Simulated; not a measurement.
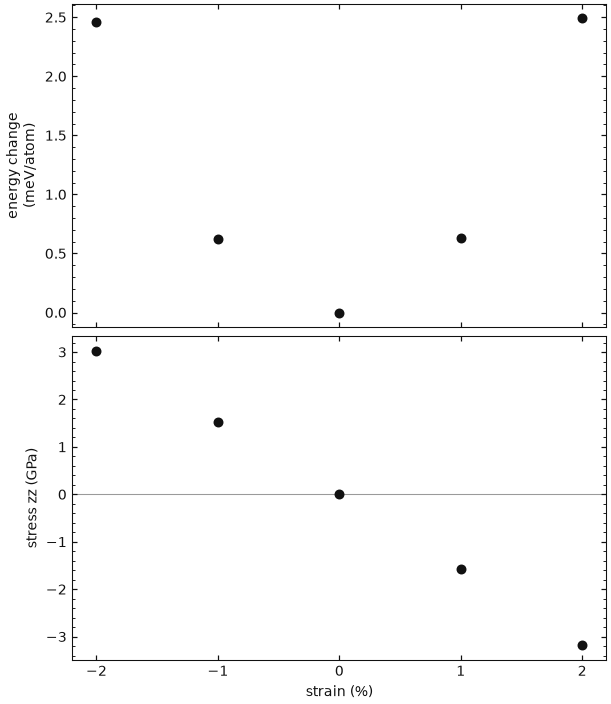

The figure shows the energy change and stress zz against strain for TiO₂, space group C2/m (No. 12).

Cell as given: a = 3.015 Å, b = 4.772 Å, c = 7.309 Å, α = 88.61°, β = 78.10°, γ = 90.00°; 9 atoms.

Method: energy, stress and cell of a relaxed crystal along a series of strains, atoms and what the cell freedom names relaxed within the symmetry; stress is positive in compression; plane waves with PAW datasets, Γ-centred k mesh; energies extrapolated to zero smearing. Level: PBE+U, no spin polarisation. Hubbard U_eff: Ti d 4 eV.

```csv
setting,value
wave cutoff,420 eV
k mesh,8×6×8
occupations,Gaussian
smearing width,0.02 eV
strain kind,uniaxial along c
cell freedom,"lengths a and b free, angles held"
```

Q: Is the given structure stable along this path?

A: Yes: the energy rises on both sides of the starting structure, which is therefore a minimum along this path.

Q: How does the stress zz vary with strain?

A: It falls from 3.02 GPa at strain −2 % to −3.18 GPa at 2 %, and changes sign near 0 %.

Limits of the calculation: structure snapped to symmetry.

Wall time of the runs with 9 atoms in the input: PBE+U single point, 38 s; PBE+U cell relaxation (4 runs), 5.1 to 9.2 min each. They ran on 2 threads of Arm Neoverse V1. The times give a sense of scale, and aren't a controlled comparison. The hosts were shared, so the times are rough. The program was a development build.
